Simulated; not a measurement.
## A series of single points on AlN

System: AlN (Cm, 2 atoms in the cell).
Method: DFT PBEsol, scalar-relativistic, plane waves, PAW, no spin polarisation.

The 8 runs differ only in the geometry, by a shift of atoms along one path in a fixed cell. The shift s is measured from run 5: Al1 moves along the Cartesian direction (0.00, −0.71, −0.71). The structure derives from a Materials Project entry.

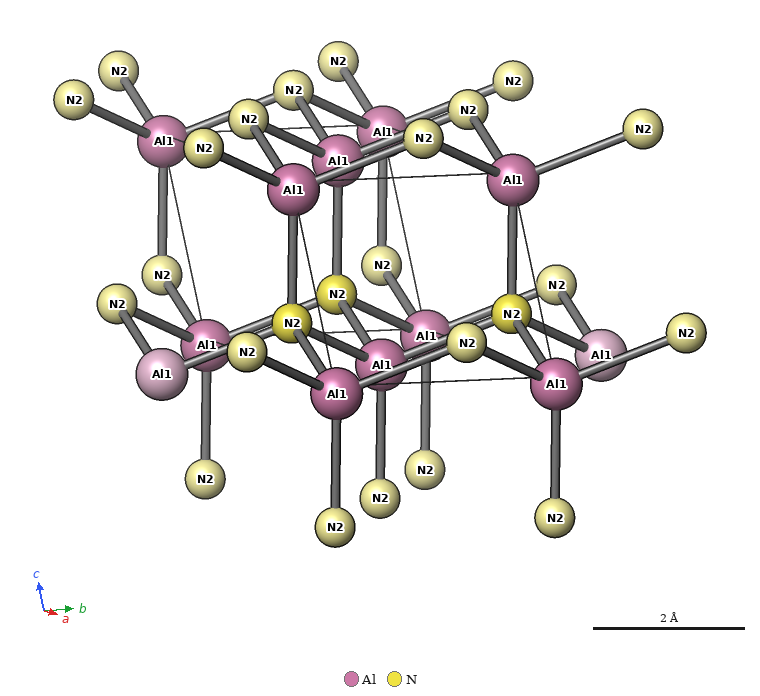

Figure 1. The structure of run 5 (ball-and-stick view of the cell 2 times as large as that of the calculation, set on its symmetry axes, seen slightly off an axis; neighbours outside the cell are drawn fainter; atoms are numbered from 1 in the order of the input).

## Input of run 5
```yaml
crystal:
  lattice:
    - [0.0, 2.1839935596, 2.1839935596]
    - [2.1839935596, 0.0, 2.1839935596]
    - [2.1839935596, 2.1839935596, 0.0]
  atoms:
    - { symbol: Al, position: [-0.036423877, 0.0, 0.0] }
    - { symbol: "N", position: [0.75, 0.75, 0.75] }
basis:
  ecutwfc: 420
kpoints:
  mp_grid: { grid: [10, 10, 10] }
hamiltonian:
  xc: pbesol
scf:
  occupations: { method: gaussian, width: 0.05 }
output:
  forces: true
  stress: true
  eigenvalues: true
```

Command:
```bash
dft run input.yaml --threads 1 --pin off --max-ram 2560MiB --backend cpu --events-out ev --progress --plain --runs-dir out
```

Lattice vectors (Å) and fractional positions of run 5:
```
   0.000000    2.183994    2.183994
   2.183994    0.000000    2.183994
   2.183994    2.183994    0.000000
Al -0.036424 -0.000000  0.000000
N   0.750000  0.750000  0.750000
```

Run 4 differs from it as follows:
```diff
-    - { symbol: Al, position: [-0.036423877, 0.0, 0.0] }
+    - { symbol: Al, position: [-0.0242825847, 0.0, 0.0] }
```

## Results, with one run withheld

| run | shift s of Al1 (Å) | free energy per atom, from the lowest run given (meV) | pressure (GPa) | gap on the mesh (eV) | force along the path (eV/Å) |
| --- | --- | --- | --- | --- | --- |
| 1 | −0.4125 | 347.05 | 13.00 | 2.46 | 5.025 |
| 2 | −0.2625 | 78.23 | 4.16 | 2.81 | 2.265 |
| 3 | −0.0750 | 0.00 | 1.52 | 3.10 | −0.546 |
| 4 | −0.0375 | ? | ? | ? | ? |
| 5 | 0.0000 | 41.37 | 2.92 | 2.90 | −1.671 |
| 6 | 0.0750 | 126.50 | 5.77 | 2.71 | −2.890 |
| 7 | 0.1125 | 186.85 | 7.77 | 2.63 | −3.554 |
| 8 | 0.1500 | 260.06 | 10.18 | 2.54 | −4.263 |

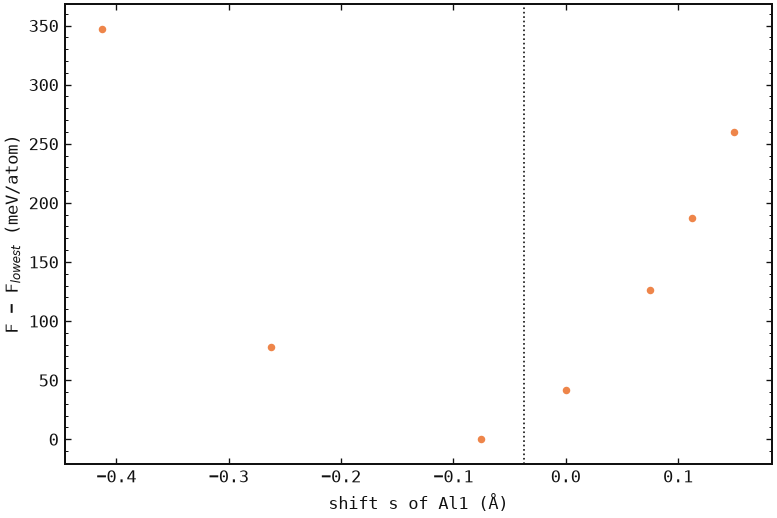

Figure 2. Free energy per atom of the runs given; the dotted line marks run 4.

Fit the runs given and predict run 4.

A cubic polynomial in the coordinate, fitted to the 7 runs given, misses them by at most 2.48 meV per atom. With x = s + 0.0589, it reads F = 3.294 + 420.69 x + 3868.1 x² − 191.77 x³ (meV per atom). At run 4 it gives 14.07 meV per atom, and the run itself gives 15.42. The slope of the fit gives a force −dF/ds of −1.172 eV/Å along the path (summed over the atoms that move), and the printed forces give −1.101 eV/Å. The fit has its minimum at s = −0.1131 Å. The gap on the mesh lies between 2.46 eV (run 1) and 3.10 eV (run 3); run 4 has 3.00 eV. These are gaps of this functional on this mesh, which can miss the band edges; they aren't the measured gap.

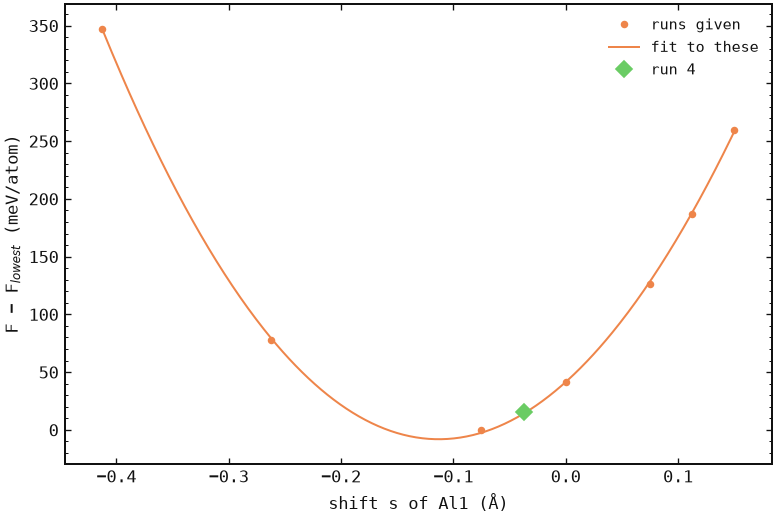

Figure 3. The fit and the withheld run.

## Output, shortened to warnings, some set-up lines, iterations and results (run 4)
```
Basis set: ecut = 420 eV, 411 PW (Γ), exchange–correlation on 48×48×48 points (8 copies of the dense FFT grid, shifted against one another)
Symmetry: 2 space group operations
k-points: 282 of 1000 (time reversal used)
Initial density: superposition of atomic densities (neutral atoms: chi_scale 0, normalization atom), corrected by the library's trained network
[...]
SCF iter   1: F=—  HF=-905.878413 eV  |F-HF|=—  |Δ(HF+E_count)|=         —  Δρ=9.91e-3  dr2=2.19e-2  ethr=1.77e-3  ⟨swp⟩=4.6  Hψ=16535  notcnv=0
SCF iter   2: F=—  HF=-905.872965 eV  |F-HF|=—  |Δ(HF+E_count)|=   5.45e-3  Δρ=4.21e-3  dr2=2.85e-3  ethr=2.73e-4  ⟨swp⟩=2.7  Hψ=6216  notcnv=0
SCF iter   3: F=—  HF=-905.872083 eV  |F-HF|=—  |Δ(HF+E_count)|=   8.82e-4  Δρ=6.17e-4  dr2=4.25e-5  ethr=3.57e-5  ⟨swp⟩=2.5  Hψ=3540  notcnv=0
SCF iter   4: F=—  HF=-905.872084 eV  |F-HF|=—  |Δ(HF+E_count)|=   5.59e-7  Δρ=5.98e-5  dr2=2.58e-7  ethr=5.31e-7  ⟨swp⟩=1.6  Hψ=2791  notcnv=0
SCF iter   5: F=-905.872084 eV  HF=-905.872084 eV  |F-HF|=5.96e-11  |Δ(HF+E_count)|=   1.25e-7  Δρ=5.87e-6  dr2=3.36e-9  ethr=3.23e-9  ⟨swp⟩=2.1  Hψ=3369  notcnv=0
SCF iter   6: F=-905.872084 eV  HF=-905.872084 eV  |F-HF|=3.52e-12  |Δ(HF+E_count)|=  8.02e-10  Δρ=7.28e-7  dr2=5.79e-11  ethr=4.19e-11  ⟨swp⟩=1.2  Hψ=6839  notcnv=0
SCF 1 converged in 6 iterations: F = -905.872084 eV  dr2 = 5.79e-11
SCF converged after 6 iterations
Free energy (F): -905.872084 eV
Harris-Foulkes:  -905.872084 eV  (|F-HF|=3.52e-12)
Internal energy: -905.872084 eV  (E = F + TS)
E sigma→0 (E₀):  -905.872084 eV
Fermi energy:    8.563947 eV
--- Per-component energies (eV) ---
  E_band       = 14.526941
  E_kinetic    = 158.898523
  E_local      = -221.905512  (includes V_loc(G=0)·N_el)
  E_nonlocal   = 55.797863
  E_hartree    = 76.285951
  E_xc         = -100.705767
  E_vxc        = -107.474817  (∫ρ·V_xc dr)
  E_paw        = -577.809159  (= ΣΔE_a)
  E_vpaw       = -23.361068  (= ΣTr[D̂ρ^β])
  E_aug_tail   = 0.000093  (compensation charges beyond the density's cutoff)
  E_ewald      = -296.481314
  E_core_change = 0.047238  (= ΣΔE_core)
  E_smearing   = -0.000000  (= −TS)
  E_closure    = 0.000000  (closes the sum)
  Σ components = -905.872084   (vs F -905.872084, Δ=0.00e0)
--- Forces (eV/Å), atoms counted from 1 ---
  atom   1  Al     0.17184838     0.77829181     0.77829181
  atom   2  N     -0.17184971    -0.77829670    -0.77829670
  max |Σ_I F_I| component: 4.89e-6 eV/Å
--- Stress (GPa, compression-positive) ---
        2.418200       3.814566       3.814566
        3.814592       1.858365       0.815339
        3.814592       0.815339       1.858365
  P = ⅓ Tr σ = 2.0450 GPa (20.450 kbar)
```

Run times: 8 timed runs behind this (PBEsol single point; inputs of 2 atoms) took 5.1 to 9.2 s of wall time each (median 5.5 s), on one thread of Intel Xeon at 2.7 GHz. The hosts were shared with other jobs. The program was a development build.
